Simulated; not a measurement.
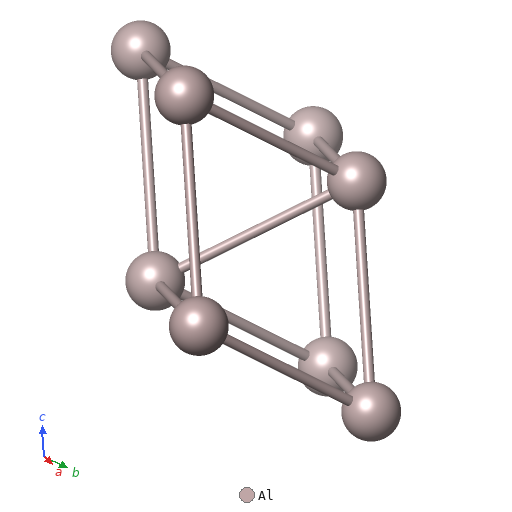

System: Al, space group Im-3m (No. 229). The picture shows the cell.

Starting cell:
```xyz
1
Lattice="-1.5912 1.5912 1.5912 1.5912 -1.5912 1.5912 1.5912 1.5912 -1.5912" Properties=species:S:1:pos:R:3 pbc="T T T"
Al    0.0000    0.0000    0.0000
```

Calculation: biaxial strain in the xy plane and strain along z of a crystal, fractional coordinates fixed, by plane-wave density functional theory with PAW datasets, free energies less that of the undisturbed cell. Level: r2SCAN, no spin polarisation.

wave cutoff 500 eV; k mesh 20×20×20; occupations Gaussian; smearing width 0.15 eV; k shift (0, 0, 0) (mesh steps); start as given.

Predict the map of the energy change over strain zz and strain xx = yy. The grid: strain zz −0.03, −0.015, 0, 0.015, 0.03 ; strain xx = yy −0.03, −0.015, 0, 0.015, 0.03.

At the origin a neighbouring grid point lies 1.57 meV/atom lower, so the given structure isn't at the minimum of this landscape. The energy change is least, −3.69 meV/atom, at strain zz of 0.03 and strain xx = yy of −0.015, and largest, 42.15 meV/atom, at strain zz of −0.03 and strain xx = yy of −0.03.

Energy change (meV/atom); rows strain xx = yy, columns strain zz:
```
        -0.03  -0.015      0  0.015   0.03
 -0.03  42.15   28.86  17.11   7.26  -1.01
-0.015  18.61   11.20   4.82  -0.22  -3.69
     0   3.50    1.15   0.00  -0.30   0.51
 0.015  -3.46   -1.57   1.77   5.99  10.93
  0.03  -3.25    2.64   9.81  17.94  26.74
```

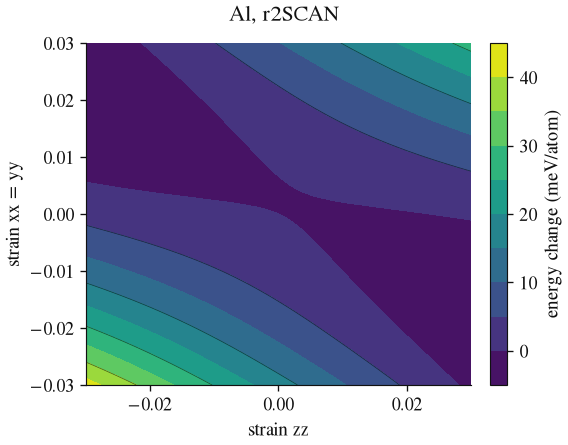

Caveats: reference crystal is not relaxed.

Cost: 25 of the runs behind this (r2SCAN single point) took 3.1 to 13 s of wall time each (median 9.3 s), on one thread of Arm Neoverse V1 or Intel Xeon Platinum 8488C (Sapphire Rapids). Launch command: `dft run input.yaml --threads 1 --pin off --max-ram 2560MiB --backend cpu --events-out ev --progress --plain --runs-dir out`. The hosts were shared with other jobs. The program was a development build.
